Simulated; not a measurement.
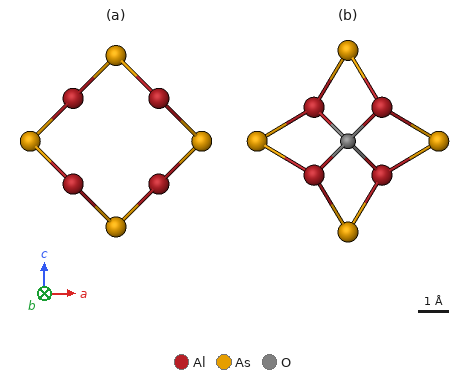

Left: perfect AlAs. Right: the same region with one point defect, after relaxing the atoms in a supercell of 32 sites. The picture is a ball-and-stick view of the atoms within 4.6 Å of one point, in a slice 4.2 Å thick across the line of sight, seen along the b axis.

Method: DFT PBE, scalar-relativistic, plane waves, PAW. Settings: plane-wave cutoff 420 eV; k-point mesh 2 × 2 × 2; occupations gaussian; smearing width 0.01 eV; mesh shifted by (0.5, 0.5, 0.5); no spin polarisation. The cell is small and the k-mesh coarse, so the numbers are rough. The axes drawn are those of the host's conventional cell.

### What kind of defect was made?

An extra oxygen atom is put between the host's atoms (an interstitial).

The charge state of the cell is 0.

### What does the relaxation do around it?

The O atom starts with 4 Al at 2.48 Å, 6 As at 2.86 Å around its place and ends with 4 Al at 1.96 Å. Of the host's atoms, an aluminium atom moves furthest from its site, by 0.52 Å. Relaxing the atoms from the host's sites lowers the energy by 2.18 eV. At a tolerance of 0.02 Å the relaxed supercell has space group I-43m.

Wall-clock times, where recorded: PBE single point (32 atoms), 13 s on 4 threads of Arm Neoverse V1; PBE relaxation (33 atoms), 48 s on 4 threads of Intel Xeon Platinum 8488C (Sapphire Rapids). This isn't a like-for-like benchmark. The machines were shared, and the program was a development build.
